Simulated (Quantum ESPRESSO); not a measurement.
# Molecular dynamics of CO2 (part 3 of 4)

Continued. System: CO2 (P1, 6 atoms in the cell). Method: Kohn-Sham DFT of a periodic cell, revPBE, GBRV 1.5 PBE, no spin polarisation (Quantum ESPRESSO 7.5); cutoff 612.26 eV, 4×4×5 k-mesh, methfessel-paxton of 0.2 eV. The structure derives from a Materials Project entry.

Geometry of the input (Å; fractional positions):
```
-1.9747  1.9747  3.0141
1.9747  -1.9747  3.0141
1.9747  1.9747  -3.0141
C  0.7521  0.2705  0.5051
C  0.0021  0.0205  0.0051
O  0.7119  0.1455  0.0899
O  0.0299  0.5225  0.8896
O  0.3771  0.3107  0.4203
O  0.8771  0.9803  0.5899
```

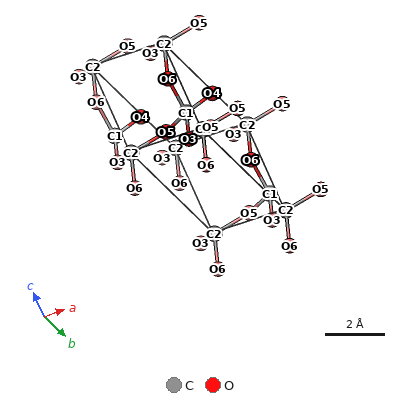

The input geometry (ball-and-stick view of the cell of the calculation, seen at an oblique angle; neighbours outside the cell are drawn fainter; atoms are numbered from 1 in the order of the input). An atom can appear more than once, as a periodic image.

## The program's output, continued
```
   -17.9619 -15.9372 -14.2508 -13.3245  -7.3431  -5.4346  -3.2947  -2.5121
     0.1923   1.0669   2.4338   2.9345   3.9397   4.1242   4.4555   4.8598
    12.4059  13.6494  14.0835  15.5740  17.2688  18.5443  19.5812  19.9407

          k =-0.1040 0.6763-0.1704 (  1617 PWs)   bands (ev):

   -17.8867 -16.1124 -14.2264 -13.4108  -6.8972  -4.9006  -3.6250  -2.7336
     0.5134   1.2882   1.9665   2.3958   3.1859   4.2067   4.6210   4.9727
    12.4884  13.8561  14.2247  15.6176  17.5516  18.4750  19.3302  20.0124

          k =-0.9364-0.1561-0.1704 (  1602 PWs)   bands (ev):

   -17.9548 -15.9214 -14.2133 -13.6718  -6.7146  -4.6177  -3.4975  -3.0677
     1.1931   1.4158   1.6752   2.3089   2.9143   3.4315   4.8265   4.9787
    12.8666  13.7831  14.3850  15.1104  17.2640  18.1673  19.3548  19.8033

          k =-0.7283 0.0520-0.1704 (  1611 PWs)   bands (ev):

   -18.0130 -15.7456 -14.2259 -13.7009  -7.2620  -4.2894  -3.4567  -2.9780
     0.7379   1.0104   2.1240   2.6675   2.9098   4.0923   4.7575   4.8330
    12.7719  13.2341  14.5749  15.2018  17.3330  18.0612  19.2882  20.3050

          k =-0.2601 0.2601 0.0000 (  1629 PWs)   bands (ev):

   -18.5353 -15.0679 -14.0539 -13.1754  -8.3833  -5.0737  -3.7552  -2.5468
    -0.0195   2.0669   2.4426   3.0526   3.8728   4.1182   4.3511   4.6168
    12.3173  13.4697  14.1204  15.4185  17.3430  18.3450  18.9492  20.0780

          k =-0.0520 0.4682 0.0000 (  1619 PWs)   bands (ev):

   -18.3487 -15.2424 -14.2495 -13.3674  -7.9180  -4.4920  -4.0819  -2.5828
     0.1556   1.8146   2.3327   2.9045   3.2996   4.1483   4.4542   4.8283
    12.3515  13.8288  14.1762  15.4760  17.4092  18.3253  19.2912  20.0308

          k = 0.1561 0.6763 0.0000 (  1608 PWs)   bands (ev):

   -17.8111 -16.0887 -14.1816 -13.7060  -6.7596  -4.9723  -3.3915  -2.6965
     0.5792   1.0649   1.9923   2.2500   3.3034   4.2330   4.6753   4.9497
    12.7705  13.8850  14.0586  15.4289  17.3013  17.9474  19.7395  20.1601

          k =-0.6763-0.1561 0.0000 (  1608 PWs)   bands (ev):

   -17.6511 -16.3932 -14.1140 -13.6504  -6.4620  -5.3311  -3.2429  -2.6994
     0.4256   1.0727   2.0113   2.3683   3.4883   4.0171   4.7143   4.8809
    12.7408  13.5165  14.5723  15.0479  17.4070  18.0746  19.6262  20.4196

          k =-0.4682 0.0520 0.0000 (  1619 PWs)   bands (ev):

   -18.2334 -15.6900 -13.9794 -13.3438  -7.7222  -4.8283  -3.8507  -2.5496
     0.1574   1.6633   2.5284   2.7852   3.3841   4.0756   4.4880   4.7563
    12.4142  13.2836  14.3234  15.7133  17.3675  18.4930  19.2516  19.9379

          k = 0.0000-0.5202-0.3408 (  1614 PWs)   bands (ev):

   -18.3250 -15.1095 -14.2765 -13.5521  -8.2324  -4.3151  -3.3374  -2.8144
     0.4481   1.1872   1.9301   3.0732   3.3772   3.9229   4.7526   5.0627
    12.7458  13.6231  13.9294  15.4337  17.4743  17.6380  19.1216  19.9602

          k = 0.2081-0.3121-0.3408 (  1617 PWs)   bands (ev):

   -18.2224 -15.5487 -14.0474 -13.5223  -7.7642  -4.7781  -3.4714  -2.6967
     0.3658   1.1839   2.2501   2.7872   3.4950   4.3162   4.6238   4.7624
    12.8941  13.4600  13.8109  15.3435  17.4899  17.9560  19.3721  20.0601

          k = 0.4162-0.1040-0.3408 (  1618 PWs)   bands (ev):

   -17.9283 -16.3276 -13.8505 -13.2647  -7.2122  -5.1668  -3.6824  -2.6127
     0.7209   1.1898   1.8979   2.7603   3.2482   3.8631   4.6497   5.1749
    12.8603  13.3480  14.0998  15.3846  17.8086  18.5919  19.0826  20.1405

          k = 0.2601-0.5202-0.1704 (  1617 PWs)   bands (ev):

   -18.0840 -15.6251 -14.1973 -13.5535  -7.7578  -4.8850  -3.3678  -2.4517
     0.0237   1.1021   2.2753   3.0815   3.8334   4.1700   4.6929   4.8182
    12.5067  13.3292  14.1721  15.5908  17.2325  17.8641  19.5182  20.0122

          k = 0.4682-0.3121-0.1704 (  1624 PWs)   bands (ev):

   -17.8692 -16.1911 -14.0689 -13.3345  -7.2672  -5.5376  -3.3941  -2.3477
     0.1510   1.0501   2.6638   2.7147   3.8016   4.1401   4.4636   5.0039
    12.7046  13.0794  14.1459  15.7687  17.1900  18.4272  19.3466  20.0959

          k = 0.6763-0.1040-0.1704 (  1617 PWs)   bands (ev):

   -17.6625 -16.5570 -14.0118 -13.4151  -6.5285  -5.4277  -3.4909  -2.6385
     0.6310   0.9986   1.9199   2.6822   3.0986   4.0692   4.7175   5.0081
    12.8904  13.0893  14.3146  15.5147  17.6602  18.7114  19.3217  19.9049

          k =-0.1561-0.9364-0.1704 (  1602 PWs)   bands (ev):

   -17.9081 -16.0790 -13.9981 -13.7615  -6.6315  -4.9227  -3.3371  -2.9611
     0.9769   1.4420   1.6874   2.2712   2.9250   3.6108   4.8546   4.9635
    13.1825  13.5046  14.0568  15.1822  17.3634  18.1153  19.5717  19.8149

          k = 0.0520-0.7283-0.1704 (  1611 PWs)   bands (ev):

   -18.0939 -15.5454 -14.2292 -13.7692  -7.4322  -4.0092  -3.8412  -2.7417
     0.5637   1.2234   1.9132   2.4373   3.2502   4.0834   4.7284   4.9816
    12.7127  13.4933  14.2526  15.4635  17.3330  17.6792  19.5203  20.1060

          k =-0.5202-0.5202-0.6816 (  1612 PWs)   bands (ev):

   -17.7152 -16.2445 -14.1998 -13.4339  -7.2907  -5.6585  -2.9728  -2.2364
     0.2621   0.5374   2.4310   2.6498   4.2371   4.4907   4.6138   4.8454
    12.4647  13.3060  14.1037  15.8701  16.8679  17.9868  19.7560  20.0268

          k =-0.3121-0.3121-0.6816 (  1622 PWs)   bands (ev):

   -17.6778 -16.2817 -14.2216 -13.5910  -6.8366  -5.2635  -3.1876  -2.4833
     0.3209   0.6881   2.0858   2.5268   3.9778   4.1802   4.6222   4.9787
    12.5602  13.2890  14.2663  15.7265  17.0351  18.0922  19.6544  20.1954

          k =-0.1040-0.1040-0.6816 (  1636 PWs)   bands (ev):

   -17.6296 -16.3682 -14.1860 -13.7781  -6.1714  -4.9728  -3.3586  -2.7998
     1.0051   1.3419   1.8156   2.2894   2.7829   2.9989   4.9442   5.1148
    12.9583  13.5093  14.4107  15.3693  17.2213  17.8627  19.2559  20.1635

     the Fermi energy is     6.2684 ev

!    total energy              =    -152.00542907 Ry
     estimated scf accuracy    <          8.0E-09 Ry
     smearing contrib. (-TS)   =       0.00000000 Ry
     internal energy E=F+TS    =    -152.00542907 Ry

     convergence has been achieved in   5 iterations

     Forces acting on atoms (cartesian axes, Ry/au):

     atom    1 type  1   force =     0.06486740    0.00955726    0.00942415
     atom    2 type  1   force =    -0.02805709    0.04059310    0.03992005
     atom    3 type  2   force =    -0.05449941   -0.08774396    0.04204724
     atom    4 type  2   force =     0.12764088   -0.00269761    0.09811085
     atom    5 type  2   force =    -0.06884180   -0.09401918   -0.07042306
     atom    6 type  2   force =    -0.04110999    0.13431038   -0.11907924

     Total force =     0.315002     Total SCF correction =     0.000124

     Entering Dynamics:    iteration =    19
                           time      =   0.0368 pico-seconds

     Soft (Berendsen) velocity rescaling

ATOMIC_POSITIONS (crystal)
C                0.7449513846        0.2489879260        0.4934616464
C               -0.0126413130       -0.0020416859       -0.0013502524
O                0.7204134905        0.1184238522        0.0939920234
O                0.0399010069        0.5918929490        0.8923903858
O                0.3866751814        0.3135936255        0.4373347381
O                0.8652633067        0.9681580795        0.5796534938

     kinetic energy (Ekin) =           0.04365106 Ry
     temperature           =         918.92755042 K
     Ekin + Etot (const)   =        -151.96177801 Ry

     Linear momentum :    0.0000000000    0.0000000000   -0.0000000000

     second order wave-functions extrapolation
     second order charge density extrapolation

     Check: negative core charge=   -0.000002

     Self-consistent Calculation

     iteration #  1     ecut=    45.00 Ry     beta= 0.50
     Davidson diagonalization with overlap
     c_bands:  1 eigenvalues not converged
     ethr =  1.00E-06,  avg # of iterations =  9.0

     total energy              =    -152.01021122 Ry
     estimated scf accuracy    <       0.00004288 Ry

     iteration #  2     ecut=    45.00 Ry     beta= 0.50
     Davidson diagonalization with overlap
     ethr =  1.34E-07,  avg # of iterations =  1.1

     total energy              =    -152.01021788 Ry
     estimated scf accuracy    <       0.00000980 Ry

     iteration #  3     ecut=    45.00 Ry     beta= 0.50
     Davidson diagonalization with overlap
     ethr =  3.06E-08,  avg # of iterations =  1.7

     total energy              =    -152.01021986 Ry
     estimated scf accuracy    <       0.00000244 Ry

     iteration #  4     ecut=    45.00 Ry     beta= 0.50
     Davidson diagonalization with overlap
     ethr =  7.62E-09,  avg # of iterations =  1.1

     total energy              =    -152.01022031 Ry
     estimated scf accuracy    <       0.00000004 Ry

     iteration #  5     ecut=    45.00 Ry     beta= 0.50
     Davidson diagonalization with overlap
     ethr =  1.37E-10,  avg # of iterations =  2.0

     End of self-consistent calculation

          k = 0.0000 0.0000 0.0000 (  1589 PWs)   bands (ev):

   -19.0023 -14.3688 -13.5177 -13.0399  -9.4201  -4.6707  -4.2653  -3.1986
     0.5708   1.3374   2.5628   3.7505   3.9626   4.1475   4.3219   4.7727
    12.5575  13.3056  13.7900  14.7470  17.1401  17.8285  19.5009  20.2500

          k = 0.2081 0.2081 0.0000 (  1627 PWs)   bands (ev):

   -18.6764 -14.9606 -13.7691 -13.2195  -8.6241  -5.0181  -3.9225  -2.8105
     0.2469   1.8484   2.7720   3.1698   3.7431   4.0303   4.2539   4.6313
    12.6559  13.5018  14.1796  15.2133  17.0451  18.1083  18.7571  20.4751

          k = 0.4162 0.4162 0.0000 (  1618 PWs)   bands (ev):

   -17.8123 -16.2375 -13.9553 -13.5383  -7.1891  -5.8263  -3.1607  -2.3376
     0.1248   1.3907   2.1847   2.5860   3.9244   4.2793   4.6165   4.8270
    12.6359  13.7927  14.6361  15.1693  17.0307  17.6250  19.2978  20.0819

          k = 0.2601-0.0000 0.1704 (  1619 PWs)   bands (ev):

   -18.6646 -14.8539 -13.7640 -13.4563  -8.6315  -4.4013  -4.0488  -3.0716
     0.4879   1.8145   2.4242   3.0779   3.5915   4.2093   4.3071   4.5754
    12.8316  13.6282  13.9114  15.1001  17.2410  18.0684  18.7656  20.2450

          k = 0.4682 0.2081 0.1704 (  1621 PWs)   bands (ev):

   -18.1107 -15.7683 -13.9406 -13.5881  -7.7854  -4.9349  -3.4233  -2.6246
     0.2488   1.3735   2.2773   2.9689   3.6020   4.1013   4.5911   4.7044
    12.6565  13.7206  14.2435  15.4366  17.2248  17.8668  19.2297  20.2134

          k = 0.6763 0.4162 0.1704 (  1619 PWs)   bands (ev):

   -17.6190 -16.4227 -14.0827 -13.6075  -6.8441  -5.5839  -3.1629  -2.6641
     0.2884   1.2089   2.0293   2.5515   3.9864   4.3183   4.5963   4.7581
    12.6184  13.8303  14.7594  14.9644  17.1294  18.0004  19.4513  20.2551

          k =-0.1561-0.4162 0.1704 (  1618 PWs)   bands (ev):

   -18.2281 -15.6639 -14.0742 -13.3248  -7.6034  -5.0239  -3.7561  -2.8095
     0.4563   1.5968   2.2074   2.8115   3.5427   4.1055   4.3713   4.8000
    12.5446  13.7896  14.8796  15.2526  17.1547  18.4692  19.0717  19.9672

          k = 0.0520-0.2081 0.1704 (  1617 PWs)   bands (ev):

   -18.7165 -14.7160 -14.0252 -13.2216  -8.5004  -4.5196  -4.1816  -3.1755
     0.5790   1.6672   2.5915   3.0243   3.6193   4.1350   4.4152   4.5353
    12.6818  13.5950  14.2747  14.8962  17.1721  18.2565  19.2098  20.2410

          k =-0.5202 0.0000-0.3408 (  1614 PWs)   bands (ev):

   -18.1846 -15.6316 -13.9665 -13.5890  -8.0532  -4.1888  -3.3094  -3.1661
     0.7407   1.0700   2.0195   3.0558   3.2482   3.8799   4.6444   4.9381
    12.7108  13.7261  14.2051  15.4649  17.4397  18.1551  19.0202  20.1258

          k =-0.3121 0.2081-0.3408 (  1617 PWs)   bands (ev):

   -18.1804 -15.5797 -14.1471 -13.5322  -7.6880  -4.5734  -3.4120  -3.1389
     0.8400   0.9778   2.1923   2.7328   3.6212   4.1579   4.4798   4.7415
    12.7174  13.8400  14.1966  15.2340  17.2556  18.5660  19.1977  19.7075

          k =-0.1040 0.4162-0.3408 (  1618 PWs)   bands (ev):

   -18.1131 -15.7929 -14.1923 -13.3549  -7.4210  -4.6656  -3.6232  -3.1264
     0.8958   1.1526   2.0880   2.6429   3.2581   4.0093   4.5355   4.9257
    12.7418  13.8909  14.9312  15.0008  17.5676  18.3277  19.2354  19.7744

          k =-0.0000 0.2601 0.1704 (  1619 PWs)   bands (ev):

   -18.7019 -14.5685 -14.0901 -13.3185  -8.7348  -4.5233  -3.9916  -2.9898
     0.4598   1.7527   2.5446   2.7639   3.6921   4.2465   4.3471   4.8193
    12.9818  13.3949  14.0970  15.0750  16.9940  17.8845  18.8176  20.0701

          k = 0.2081 0.4682 0.1704 (  1621 PWs)   bands (ev):

   -18.2002 -15.4783 -14.2046 -13.4782  -7.8916  -4.9895  -3.3313  -2.6730
     0.4117   1.0620   2.2927   3.0356   3.6266   4.1486   4.4778   5.0024
    12.8671  13.6689  14.1522  15.3238  17.0400  17.8476  19.2118  20.1385

          k = 0.4162 0.6763 0.1704 (  1619 PWs)   bands (ev):

   -17.5045 -16.6370 -13.9915 -13.5628  -6.7362  -5.8415  -3.1939  -2.4832
     0.4325   0.8920   1.9871   2.6936   3.8446   4.4281   4.6348   4.8649
    12.7417  13.6747  14.4068  15.0934  17.2474  17.8911  19.7121  20.3196

          k =-0.4162-0.1561 0.1704 (  1618 PWs)   bands (ev):

   -18.0867 -16.1175 -13.7427 -13.3103  -7.4792  -5.3460  -3.7291  -2.5489
     0.3163   1.6309   2.2185   2.7539   3.5272   3.8254   4.5580   5.0107
    12.5377  13.5232  14.5066  15.4374  17.4280  18.4187  19.4254  20.1685

          k =-0.2081 0.0520 0.1704 (  1617 PWs)   bands (ev):

   -18.6791 -15.1208 -13.5882 -13.2378  -8.5134  -4.8135  -4.0997  -2.9125
     0.4542   1.7170   2.4755   2.9810   3.4935   4.2015   4.4436   4.7848
    12.6965  13.4144  14.0188  15.2510  17.0132  18.3787  19.1478  20.0502

          k = 0.2601 0.2601 0.3408 (  1620 PWs)   bands (ev):

   -18.2699 -15.2909 -14.1498 -13.6641  -7.9868  -4.4636  -3.3628  -3.0569
     0.6273   1.0908   2.0788   2.8772   3.6602   4.2462   4.5833   4.8054
    13.0950  13.6300  14.0118  15.0630  16.9605  17.7541  19.3190  20.2273

          k = 0.4682 0.4682 0.3408 (  1632 PWs)   bands (ev):

   -17.6930 -16.2804 -14.0567 -13.6521  -7.1932  -5.4058  -3.1525  -2.7656
     0.4242   0.8549   2.2718   3.0935   4.0210   4.2976   4.5994   4.6959
    12.8402  13.6673  13.9636  15.1504  17.2174  18.2174  19.5011  20.2088

          k = 0.6763 0.6763 0.3408 (  1626 PWs)   bands (ev):

   -17.6529 -16.5194 -14.0190 -13.4217  -6.6688  -5.8140  -3.4269  -2.6878
     0.6238   0.7898   2.3777   2.8540   3.6478   4.2213   4.5627   4.7507
    12.7109  13.6120  14.4404  15.3040  17.3745  18.3934  19.7064  20.3030

          k =-0.1561-0.1561 0.3408 (  1616 PWs)   bands (ev):

   -18.2978 -15.6665 -13.9137 -13.4129  -7.3979  -4.9060  -3.7074  -3.1335
     0.9058   1.4790   1.9994   2.5625   3.2297   4.1188   4.5259   4.7822
    12.8315  13.4394  14.5564  15.3136  17.1073  18.7449  19.2800  19.7903

          k = 0.0520 0.0520 0.3408 (  1596 PWs)   bands (ev):

   -18.5320 -14.9175 -14.0570 -13.6453  -7.9488  -4.1653  -3.7386  -3.5652
     0.9126   1.7944   2.0267   2.7921   3.3182   3.6632   4.5622   4.7369
    13.2053  13.6588  14.1264  15.0159  16.6986  18.1449  18.9957  19.8133

          k =-0.5202 0.2601-0.1704 (  1617 PWs)   bands (ev):

   -17.9647 -15.9190 -14.0163 -13.6577  -7.6027  -4.8862  -3.2792  -2.7247
     0.3452   0.9521   2.1538   3.0130   3.7646   4.2527   4.5751   4.7986
    12.8365  13.5211  14.1301  15.4372  17.0741  18.3707  19.6340  19.9838

          k =-0.3121 0.4682-0.1704 (  1624 PWs)   bands (ev):

   -17.9262 -15.9893 -14.1859 -13.4591  -7.2644  -5.3938  -3.2743  -2.6909
     0.2669   1.1013   2.3783   2.8811   3.9540   4.1298   4.3941   4.7897
    12.8401  13.7529  14.1724  15.4732  17.0200  18.3164  19.6411  20.0277

          k =-0.1040 0.6763-0.1704 (  1617 PWs)   bands (ev):

   -17.8707 -16.1076 -14.2197 -13.5111  -6.8577  -4.8415  -3.6232  -2.8968
     0.5903   1.2728   1.9760   2.4485   3.1606   4.1415   4.5557   4.9453
    12.7450  13.8752  14.4293  15.7327  17.4222  18.0208  19.5109  20.0087

          k =-0.9364-0.1561-0.1704 (  1602 PWs)   bands (ev):

   -17.9279 -15.9642 -14.2442 -13.6626  -6.7274  -4.5938  -3.5346  -3.1272
     1.1739   1.4449   1.7155   2.2504   3.0060   3.3603   4.7491   5.0306
    12.9498  13.8088  14.6760  15.2142  17.1178  18.1787  19.1314  19.7736

          k =-0.7283 0.0520-0.1704 (  1611 PWs)   bands (ev):

   -17.9612 -15.8907 -14.1861 -13.6741  -7.2563  -4.3313  -3.4680  -3.0132
     0.7128   1.1070   2.0102   2.6436   2.8818   4.1244   4.7115   4.8931
    12.8403  13.5319  14.5303  15.3479  17.1391  18.0723  19.4213  20.2713

          k =-0.2601 0.2601 0.0000 (  1629 PWs)   bands (ev):

   -18.5168 -15.1463 -13.9269 -13.3146  -8.3314  -5.0200  -3.8336  -2.6462
     0.0427   2.0511   2.5397   3.0242   3.7043   4.1299   4.3521   4.5992
    12.7554  13.4584  14.2631  15.3141  17.2080  18.2251  18.7386  20.1235

          k =-0.0520 0.4682 0.0000 (  1619 PWs)   bands (ev):

   -18.3366 -15.2373 -14.2780 -13.4153  -7.8782  -4.4407  -4.1697  -2.6820
     0.2295   1.7370   2.3444   3.0327   3.2065   4.1761   4.4557   4.7699
    12.5584  13.8373  14.4273  15.5197  17.2037  18.0665  19.3394  19.8348

          k = 0.1561 0.6763 0.0000 (  1608 PWs)   bands (ev):

   -17.7820 -16.1433 -14.2161 -13.6653  -6.7811  -5.0586  -3.3912  -2.7017
     0.5532   0.9894   2.1016   2.2073   3.4290   4.2781   4.6004   4.9609
    12.6357  14.0399  14.2741  15.5907  17.2677  17.8802  19.3174  20.2094

          k =-0.6763-0.1561 0.0000 (  1608 PWs)   bands (ev):

   -17.5623 -16.5554 -14.0543 -13.6409  -6.5182  -5.4041  -3.3025  -2.6212
     0.3753   1.0994   2.0614   2.2861   3.4661   4.1372   4.7055   4.9012
    12.5561  13.6425  14.8407  15.2321  17.2590  18.1602  19.5821  20.1662

          k =-0.4682 0.0520 0.0000 (  1619 PWs)   bands (ev):

   -18.1963 -15.8196 -13.8166 -13.4417  -7.7334  -4.8297  -3.9060  -2.5672
     0.1541   1.7452   2.5138   2.7032   3.3059   4.0696   4.5569   4.7591
    12.5028  13.4991  14.3605  15.6922  17.2778  18.6334  19.2828  19.8741

          k = 0.0000-0.5202-0.3408 (  1614 PWs)   bands (ev):

   -18.3046 -15.1718 -14.3774 -13.4216  -8.2392  -4.3648  -3.3809  -2.8591
     0.5268   1.0301   1.8588   3.1872   3.4440   3.9205   4.7135   5.1782
    13.0860  13.4290  14.1073  15.4224  17.0955  17.7595  19.2103  20.0719

          k = 0.2081-0.3121-0.3408 (  1617 PWs)   bands (ev):
```

The revPBE dynamics run behind this (6 atoms in its input) took 3.5 min on one thread of Intel Xeon 6975P-C (Granite Rapids). Launch command: `OMP_NUM_THREADS=1 pw.x -in pw.in > pw.out`. The host was shared with other jobs.
